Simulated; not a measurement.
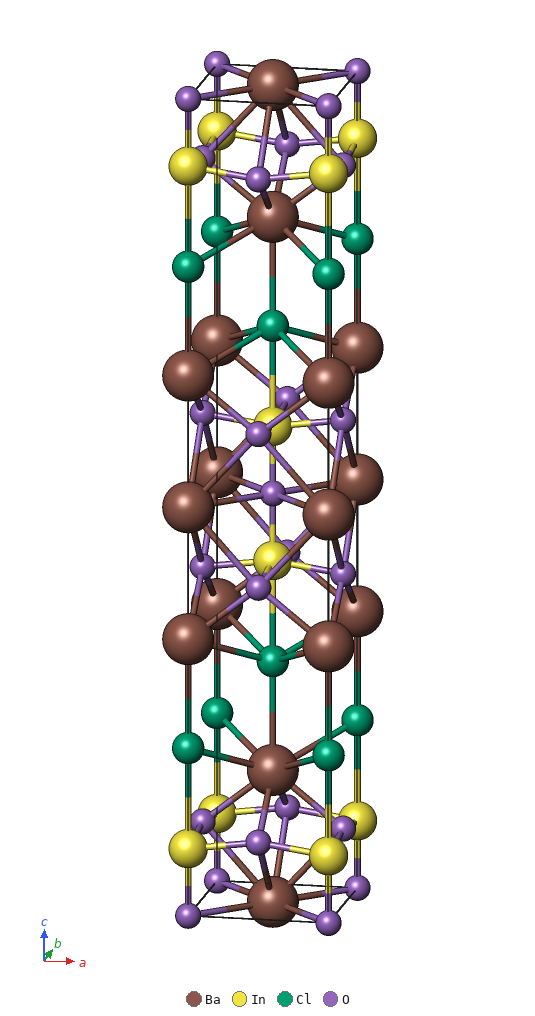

An orthographic ball-and-stick view of the structure, slightly off an axis. The outline marks the conventional unit cell. Cell: a = 4.30 Å, b = 4.30 Å, c = 25.29 Å, α = 90.00°, β = 90.00°, γ = 90.00°.

Where the cell comes from: a structure as deposited in the Crystallography Open Database, scaled to 104.5 % of the listed volume. No relaxation was applied. It was the input of a calculation with the program.

> State composition, symmetry and coordination.

It has the composition Ba3In2Cl2O5. The lattice is body-centred tetragonal and the space group I4/mmm (No. 139). Content of the cell: 6 Ba, 4 In, 4 Cl, 10 O (Z = 2). Taking every contact within bonding distance, one finds Ba 9 to 12 (mean 10.0), In 6, Cl 6 and O 6.

Theory: DFT, PAW plane waves, LDA. Numerical settings: plane-wave cutoff 420 eV, k-points about 0.25 Å⁻¹ apart, Methfessel-Paxton smearing of 0.018 eV, no spin polarisation.

> What is the electronic character?

A semiconductor at this level, with a gap of 1.32 eV on the k-mesh.

> Predict the Bader charges.

Ba +1.52 e; In +1.72 e; Cl -0.77 e; O -1.29 e.

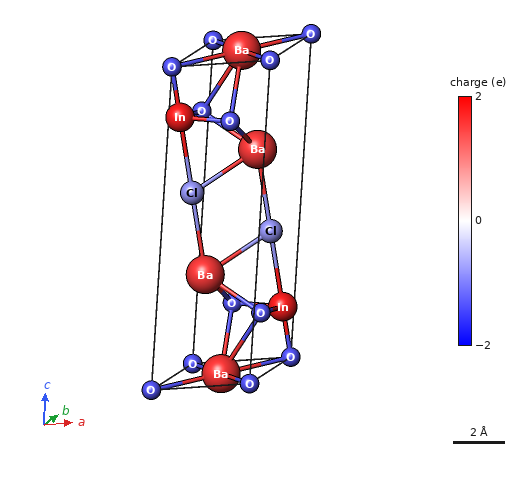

The atoms coloured by those charges. The run's cell of 12 atoms is drawn, so axes and origin can differ from the first picture.

> Do the forces and the stress vanish for this geometry?

No. The largest force is 0.40 eV/Å, on Ba. The pressure is -6.9 GPa, so the cell would contract.

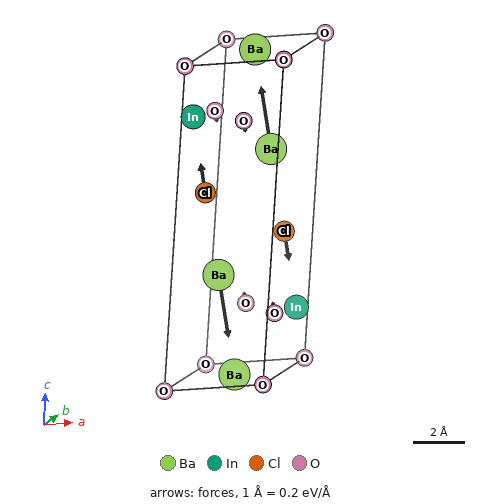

The forces as arrows. The run's cell of 12 atoms is drawn, so axes and origin can differ from the first picture.

Timing: the run behind this (12 atoms in its input) took 1.8 min on one thread (processor not recorded). The program was a development build.
